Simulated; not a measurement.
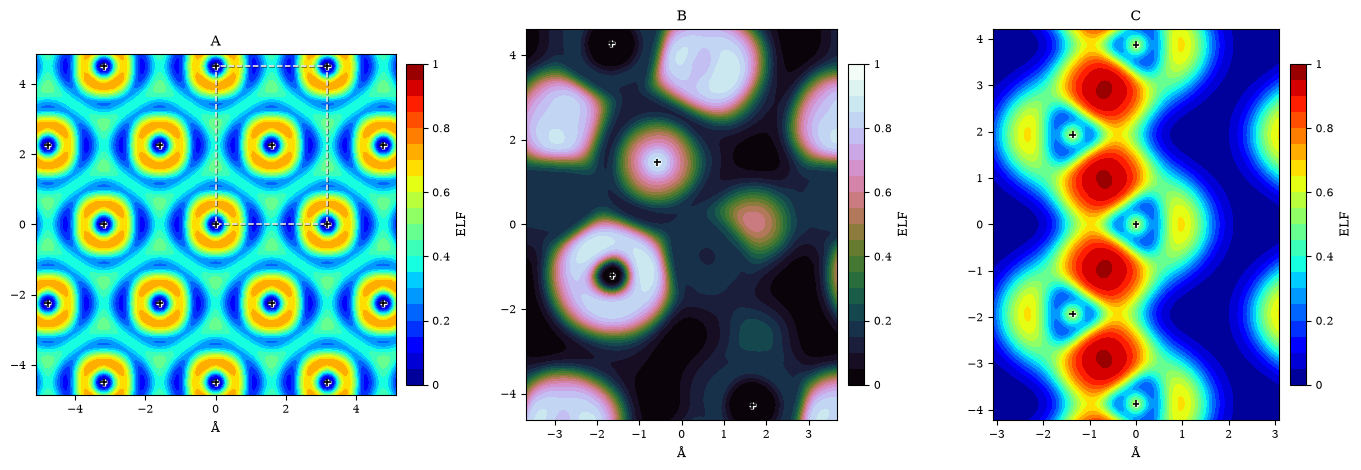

The ELF of 3 systems, each on a plane through atoms (crosses mark nuclei in the plane).

Theory: DFT PBE, scalar-relativistic, plane waves, PAW.

System 1: Si, the (011) plane of the conventional cell. Space group Fd-3m.

```
Si
1.0
     5.46976    0.00000    0.00000
     0.00000    5.46976    0.00000
     0.00000    0.00000    5.46976
Si
8
Direct
  0.00000 0.00000 0.00000
  0.50000 0.50000 0.00000
  0.50000 0.00000 0.50000
  0.00000 0.50000 0.50000
  0.25000 0.25000 0.25000
  0.75000 0.75000 0.25000
  0.75000 0.25000 0.75000
  0.25000 0.75000 0.75000
```

System 2: Zn$_{6}$AgS$_{6}$ (cell charge +1, with a compensating background) (cell with a defect), the (110) plane of the calculation cell. 

```yaml
crystal:
  lattice:
    - [0.00000, 0.00000, 6.30464]
    - [0.00000, -6.65812, 0.00000]
    - [5.76610, 3.32906, 0.00000]
  atoms:
    - { symbol: Zn, position: [0.99552, 0.35759, 0.35730] }
    - { symbol: Zn, position: [0.99552, 0.64225, 0.99963] }
    - { symbol: Zn, position: [0.99551, 0.99992, 0.64196] }
    - { symbol: Zn, position: [0.50753, 0.67138, 0.67108] }
    - { symbol: Zn, position: [0.50753, 0.99992, 0.32817] }
    - { symbol: Zn, position: [0.50753, 0.32846, 0.99962] }
    - { symbol: S, position: [0.38076, 0.34220, 0.34191] }
    - { symbol: S, position: [0.38076, 0.65764, 0.99963] }
    - { symbol: S, position: [0.38075, 0.99992, 0.65735] }
    - { symbol: S, position: [0.87506, 0.67690, 0.67661] }
    - { symbol: S, position: [0.87506, 0.99992, 0.32264] }
    - { symbol: S, position: [0.87506, 0.32294, 0.99963] }
    - { symbol: Ag, position: [0.17967, 0.99992, 0.99963] }
```

System 3: W, the (110) plane of the conventional cell. Space group Im-3m; a cell that goes back to a database of computed crystals (as listed there, or changed since), not necessarily the ambient phase.

```
CELL_PARAMETERS angstrom
3.18356 0.00000 0.00000
0.00000 3.18356 0.00000
0.00000 0.00000 3.18356
ATOMIC_POSITIONS crystal
W 0.00000 0.00000 0.00000
W 0.50000 0.50000 0.50000
```

### Match each panel to its system.

Panel A is system 3, W: the plane holds W. W–W (2.76 Å): the ELF is about 0.40 at the midpoint. Panel B is system 2, Zn$_{6}$AgS$_{6}$: the plane holds Zn, S and Ag. Panel C is system 1, Si: the plane holds Si. Si–Si (2.37 Å): the ELF peaks at about 0.95 between the atoms; a covalent bond.

Wall time of the runs: PBE cell relaxation, 7 s on one thread of Intel Xeon 6975P-C (Granite Rapids); PBE relaxation (13 atoms), 7.7 s on 4 threads of Intel Xeon 6975P-C (Granite Rapids); PBE single point (2 atoms), 8.2 s on 4 threads of Intel Xeon at 2.5 GHz (Skylake/Cascade Lake). Launch command of the longest: `dft run input.yaml --threads 4 --pin off --max-ram 10240MiB --backend cpu --events-out ev --progress --plain --runs-dir out`. The times give a sense of scale, and aren't a controlled comparison. The hosts were shared, so the times are rough. The program was a development build.
